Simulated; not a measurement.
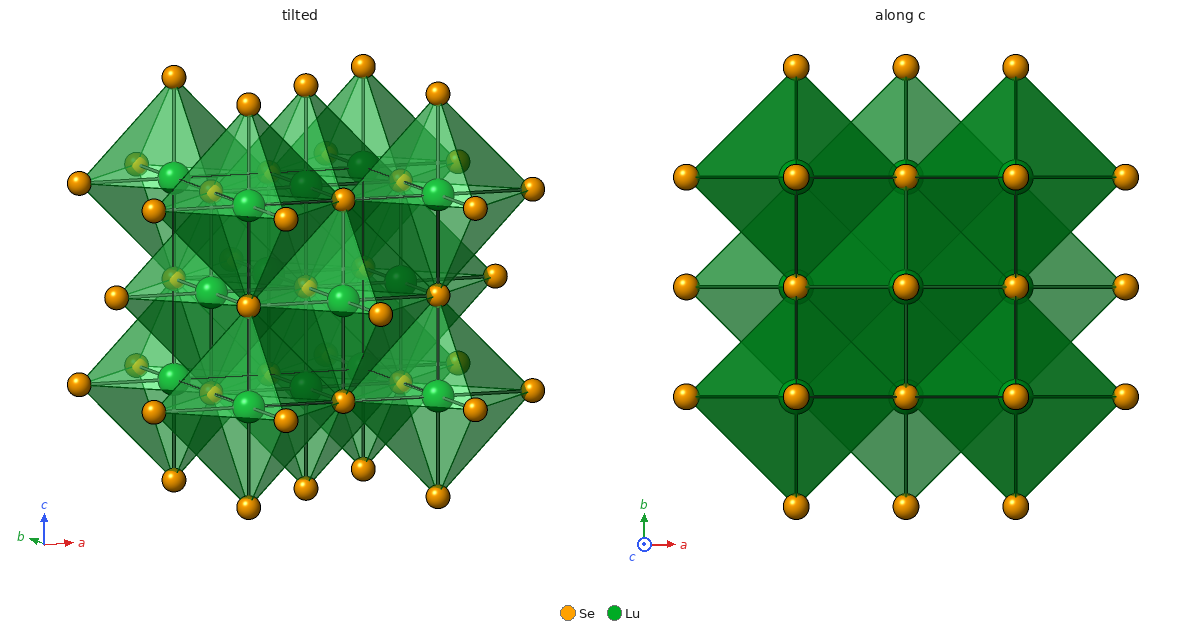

This polyhedral model is shown slightly off an axis and along the c axis. The conventional unit cell is drawn as a box. Some neighbours outside the box are added. Cell: a = 5.64 Å, b = 5.64 Å, c = 5.64 Å, α = 90.00°, β = 90.00°, γ = 90.00°.

Where the cell comes from: a structure as deposited in the Crystallography Open Database, scaled to 103.2 % of the listed volume. No relaxation was applied. It was run through an electronic-structure code as a DFT input.

**Describe the crystal.**

The structure is one of LuSe. The atoms follow space group Fm-3m (No. 225); the Bravais lattice is face-centred cubic. Structure type: rock salt (NaCl type). One cell contains 4 Lu, 4 Se, 8 atoms in all. The polyhedra are LuSe6 octahedra; they share corners and edges. Each Se has six Lu in an octahedral arrangement at about 2.8 Å. Lu is linked to six Se in an octahedral arrangement at about 2.8 Å.

Level of theory and settings: unnamed code, DFT, PAW plane waves, PBE, spin-orbit, plane waves up to 420 eV, k-points about 0.19 Å⁻¹ apart, Fermi-Dirac smearing of 0.1 eV, no moments seeded, so the run stays non-magnetic, spinor wavefunctions.

**Is the electronic structure metallic or gapped?**

No gap: in this calculation bands cross the Fermi level.

**What net charge does each kind of atom have (Bader)?**

Lu +1.56 e; Se -1.56 e.

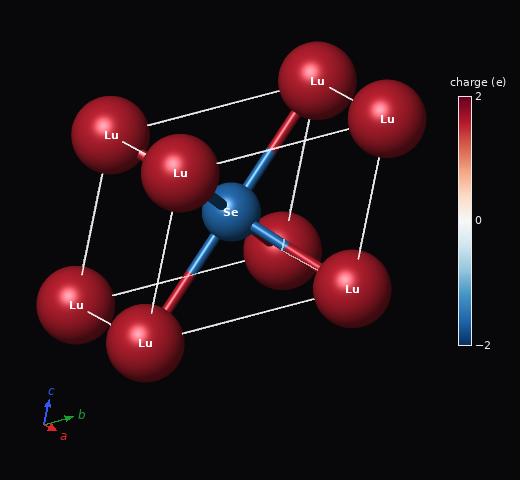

The atoms coloured by those charges. The run's cell of 2 atoms is drawn, so axes and origin can differ from the first picture.

**Is this the optimised geometry for these settings?**

Yes. All forces vanish to within 0.01 eV/Å. The pressure is 0.0 GPa, close to zero.

The run behind this (2 atoms in its input) took 44 s (wall time) on 2 threads (processor not recorded). The program was a development build.
